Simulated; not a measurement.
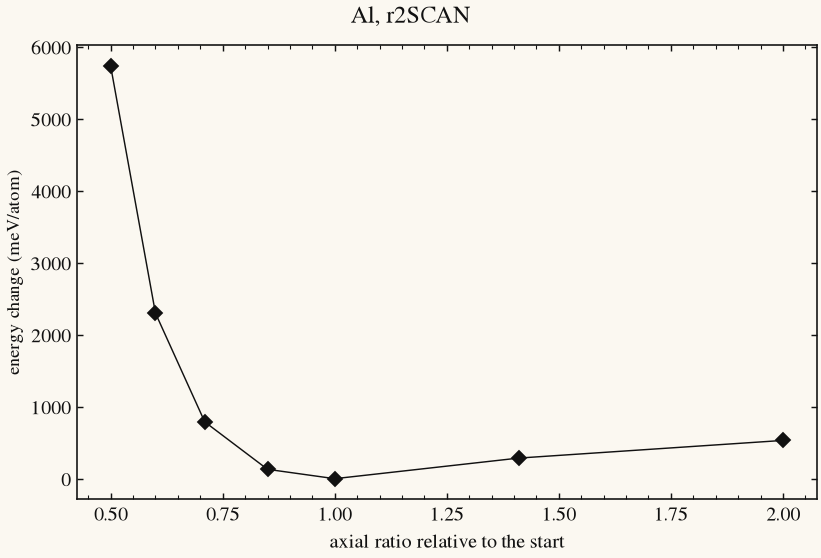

The picture above shows the energy change against relative axial ratio for Al, space group Im-3m (No. 229).

The given structure:
```
CELL_PARAMETERS angstrom
-1.59122 1.59122 1.59122
1.59122 -1.59122 1.59122
1.59122 1.59122 -1.59122
ATOMIC_POSITIONS crystal
Al 0.00000 0.00000 0.00000
```

Computed with an electronic-structure code: deformation of a crystal at fixed volume, lengths along the axis scaled against those across it, fractional coordinates fixed, by plane-wave density functional theory with PAW datasets, free energies less that of the undisturbed cell, pressure positive in compression; scalar-relativistic. Level: r2SCAN, no spin polarisation.

| setting | value |
| --- | --- |
| wave cutoff | 500 eV |
| k mesh | 24×24×24 |
| occupations | Gaussian |
| smearing width | 0.15 eV |
| k shift | (0, 0, 0) (mesh steps) |
| start | as given |
| path | trigonal |
| axis direction | (0.5774, 0.5774, 0.5774) (Cartesian unit vector) |

From this curve and the settings, what does the calculation give for the pressure at the same points?

The pressure goes from 107 GPa at relative axial ratio 0.50 to 20 GPa at 2.00, not monotonically, with a low of 0 GPa at 1.00.

| axial ratio relative to the start | pressure (GPa) |
| --- | --- |
| 0.50 | 107 |
| 0.60 | 57 |
| 0.71 | 23 |
| 0.85 | 5 |
| 1.00 | 0 |
| 1.41 | 11 |
| 2.00 | 20 |

Keep in mind: reference crystal is not relaxed.

Run times: 7 of the runs behind this (r2SCAN single point) took 3.7 to 19 s of wall time each (median 11 s), on one thread of Intel Xeon Platinum 8488C (Sapphire Rapids). Launch command: `dft run input.yaml --threads 1 --pin off --max-ram 2560MiB --backend cpu --events-out ev --progress --plain --runs-dir out`. The hosts were shared, and the program was a development build.
